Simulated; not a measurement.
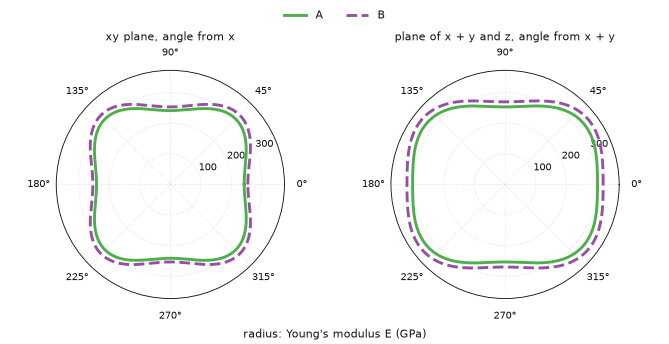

The figure compares two calculations of the directional Young's modulus. The first is for Ta₂Si, space group I4/mcm (No. 140).

Structure:
```
CELL_PARAMETERS angstrom
-3.06902 3.06902 2.52022
3.06902 -3.06902 2.52022
3.06902 3.06902 -2.52022
ATOMIC_POSITIONS crystal
Ta 0.66258 0.83742 0.50000
Ta 0.83742 0.33742 0.17484
Ta 0.33742 0.16258 0.50000
Ta 0.16258 0.66258 0.82516
Si 0.25000 0.25000 0.00000
Si 0.75000 0.75000 0.00000
```

Computed with an electronic-structure code: elastic stress-strain coefficients at zero temperature from small strains of the given cell, Voigt order xx yy zz yz xz xy, Cartesian axes of the cell vectors; plane waves with PAW datasets, Γ-centred k mesh. Level: PBEsol, no spin polarisation.

```json
{"setting": "wave cutoff", "value": "420 eV"}
{"setting": "k mesh", "value": "10×10×10"}
{"setting": "occupations", "value": "Fermi–Dirac"}
{"setting": "smearing width", "value": "0.15 eV"}
{"setting": "ions", "value": "relaxed"}
{"setting": "strain amplitude", "value": "0.005"}
```

In the second, the level changes from PBEsol to PBE, and the cell is that level's own (16.25 against 15.83 Å³/atom).

Which of A and B is the second calculation, and what did the change do?

A. The bulk modulus falls from 226.7 to 213.9 GPa (−5.6 %), the shear modulus falls from 120.9 to 114.2 GPa (−5.5 %), the least Young's modulus over all directions falls from 253.0 to 240.9 GPa (−4.8 %) and the largest falls from 344.9 to 324.8 GPa (−5.8 %).

For both, limits of the calculation: metal sensitive to the k mesh.

Time and hardware: one of the runs behind this, the PBEsol elastic-constant run (6 atoms in its input), took 17 min on 2 threads of AMD EPYC (Zen 3), with a peak memory of 1.1 GiB. Launch command: `dft run input.yaml --threads 2 --pin off --max-ram 7168MiB --backend cpu --events-out ev --progress --plain --runs-dir out`. The host was shared, so the time is rough. The program was a development build.
